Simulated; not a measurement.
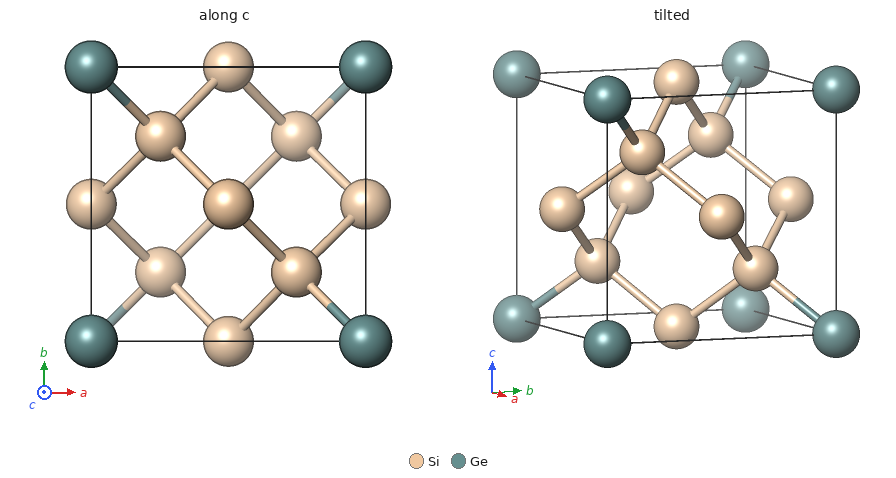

Figure: ball-and-stick view along the c axis and slightly off an axis. The conventional unit cell is outlined; an atom on or near a face, edge or corner is repeated at each equivalent position.

Si₇Ge, space group P-43m (No. 215), a = 5.47 Å, b = 5.47 Å, c = 5.47 Å, α = 90.00°, β = 90.00°, γ = 90.00°.

Electronic-structure method: unnamed code, DFT r2SCAN, scalar-relativistic, plane waves, PAW. Parameters: a 500 eV plane-wave basis, k-points about 0.20 Å⁻¹ apart, Gaussian smearing of 0.05 eV, no spin polarisation.

### Is it conducting or gapped at this level?

A semiconductor at this level, with a gap of 0.59 eV on the k-mesh (the true edges may lie between mesh points, so the gap can be somewhat smaller).

The structure comes from a structure listed in the Materials Project. The final geometry of a relaxation with the program, DFT r2SCAN, scalar-relativistic, plane waves, PAW is shown.

Run time: the r2SCAN cell relaxation behind this (8 atoms in its input) took 4.7 min of wall time on 2 threads of Arm Neoverse V2, with a peak memory of 1.1 GiB. The host was shared, and the program was a development build.
